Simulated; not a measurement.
ScAl$_{3}$

Input file:

```
crystal:
  lattice:
    - [-4.1053305959, 0.0, -4.1053305959]
    - [0.0, -4.1053305959, -4.1053305959]
    - [-4.1053305959, -4.1053305959, 0.0]
  atoms:
    - { symbol: Sc, position: [0.4892390394, 0.5107609606, 0.4892390394] }
    - { symbol: Sc, position: [0.9892390394, 0.0107609606, 0.9892390394] }
    - { symbol: Al, position: [0.4967855232, 0.0032144768, -0.0032144768] }
    - { symbol: Al, position: [-0.0032144768, 0.5032144768, 0.4967855232] }
    - { symbol: Al, position: [0.5243585742, -0.0243585742, 0.5243585742] }
    - { symbol: Al, position: [0.0243585742, 0.4756414258, 0.0243585742] }
    - { symbol: Al, position: [-0.0032144768, 0.0032144768, 0.4967855232] }
    - { symbol: Al, position: [0.4967855232, 0.5032144768, -0.0032144768] }
basis:
  ecutwfc: 420
kpoints:
  mp_grid: { grid: [10, 10, 10] }
hamiltonian:
  xc: pbe
scf:
  occupations: { method: gaussian, width: 0.15 }
output:
  forces: true
  stress: true
  eigenvalues: true
  write_density: true
  write_potential: true
  elf: true
  volumetric_format: npy
```

Command:

```sh
dft run input.yaml --threads 2 --pin off --max-ram 5120MiB --backend cpu --events-out ev --progress --plain --runs-dir out
```

Space group P4mm; a cell that goes back to a database of computed crystals (as listed there, or changed since), not necessarily the ambient phase; not relaxed (largest force 1.1 eV/Å).

These are results of an electronic-structure code, DFT PBE, scalar-relativistic, plane waves, PAW, not measurements.

Core electrons are frozen (PAW), and the valence fields are smoothed inside the atomic spheres.

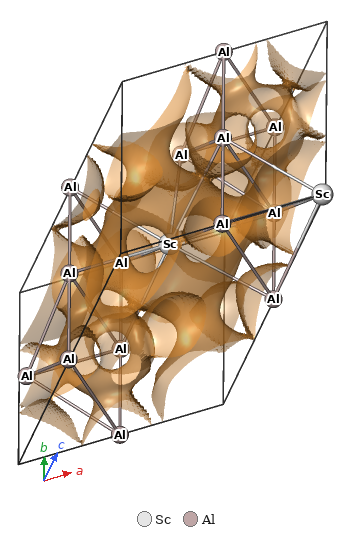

Figure 1. Isosurface of the electron localisation function at 0.55 (orange), seen at an oblique angle. Only the valence region is drawn (cores and ρ < 0.01 e/Å³ removed). Sticks mark near contacts.

> Where are the electrons localised?

The ELF exceeds this value in one network that runs through the whole crystal, counted in one cell of 8 atoms. Any copies at cell faces, edges or corners count once. Along the contacts the grid gives the following. Al–Al (2.75 Å): the ELF peaks at about 0.75 between the atoms. Sc–Al (2.86 Å): the ELF peaks at about 0.65 in the valence shell of Al, 1.0 Å from its nucleus, and is about 0.30 at the midpoint.

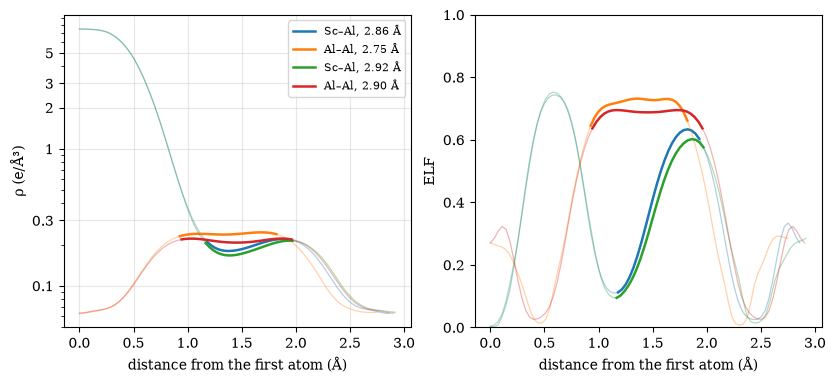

Figure 2. Valence pseudo-density and ELF along straight lines between neighbouring atoms. Thin, pale parts lie inside the atomic spheres.

> What can be read from the curves?

Sc–Al (2.86 Å): ρ at the midpoint is about 0.18 e/Å³; the ELF peaks at about 0.65 in the valence shell of Al, 1.0 Å from its nucleus, and is about 0.30 at the midpoint.
Al–Al (2.75 Å): ρ at the midpoint is about 0.24 e/Å³; the ELF peaks at about 0.75 between the atoms.
Sc–Al (2.92 Å): the density is about 0.17 e/Å³ at the midpoint; the ELF peaks at about 0.60 in the valence shell of Al, 1.1 Å from its nucleus, and is about 0.30 at the midpoint.
Al–Al (2.90 Å): ρ at the midpoint is about 0.21 e/Å³; the ELF peaks at about 0.70 between the atoms.

> Does the calculation make it a metal, or give it a gap?

It is gapless in this calculation (a metal or semimetal).

Time and hardware: the PBE single point behind this (8 atoms in its input) took 6.6 s of wall time on 2 threads of AMD EPYC 9R45 (Zen 5), with a peak memory of 0.65 GiB. The host was shared, and the program was a development build.
